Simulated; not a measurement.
```
Br Cr O
1.0
     3.25416    0.00000    0.00000
     0.00000    3.83192    0.00000
     0.00000    0.00000    8.41755
Br Cr O
2 2 2
Direct
  0.50000 0.00000 0.68422
  0.00000 0.50000 0.31578
  0.00000 0.00000 0.90190
  0.50000 0.50000 0.09810
  0.50000 0.00000 0.04683
  0.00000 0.50000 0.95317
```

Space group Pmmn; spin-polarised.

The calculation used Kohn-Sham DFT of a periodic cell, PBEsol, built-in PAW.

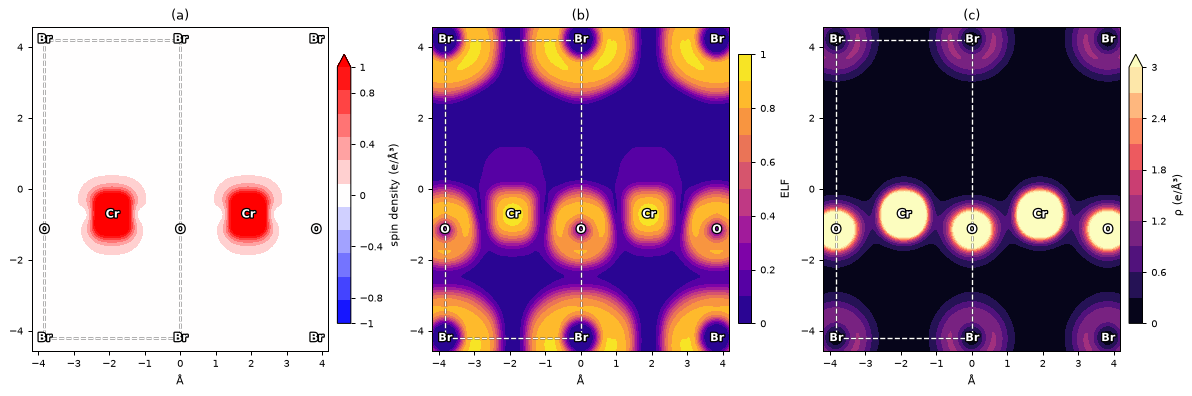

CrBrO. (a) magnetisation density (up minus down); (b) ELF; (c) valence electron density on the (100) plane of the conventional cell.

Core electrons are frozen (PAW), and the valence fields are smoothed inside the atomic spheres.

### Interpret the plot.

Atoms in the plane: Br, Cr and O. Cr–O (1.96 Å): ρ is about 0.65 e/Å³ halfway; the ELF peaks at about 0.85 in the valence shell of O, 0.6 Å from its nucleus, and is about 0.20 at the midpoint; no shared electron pair shows on this line. Between the atoms the lowest density in this plane is 0.009 e/Å³. The features right at Cr lie inside the PAW spheres, where the map follows smoothed inner orbitals and isn't to be read closely. The spin density sits on Cr: +2.4 μB (×2) in one cell of 6 atoms: parallel moments (a ferromagnetic arrangement) in this solution. The cell of the calculation (6 atoms) carries 6.0 μB of net spin moment.

The PBEsol cell relaxation behind this (6 atoms in its input) took 5.2 min of wall time on 2 threads of Intel Xeon at 2.5 GHz (Skylake/Cascade Lake), with a peak memory of 0.65 GiB. Launch command: `dft run input.yaml --threads 2 --pin off --max-ram 5632MiB --backend cpu --events-out ev --progress --plain --runs-dir out`. The host was shared, so the time is rough. The program was a development build.
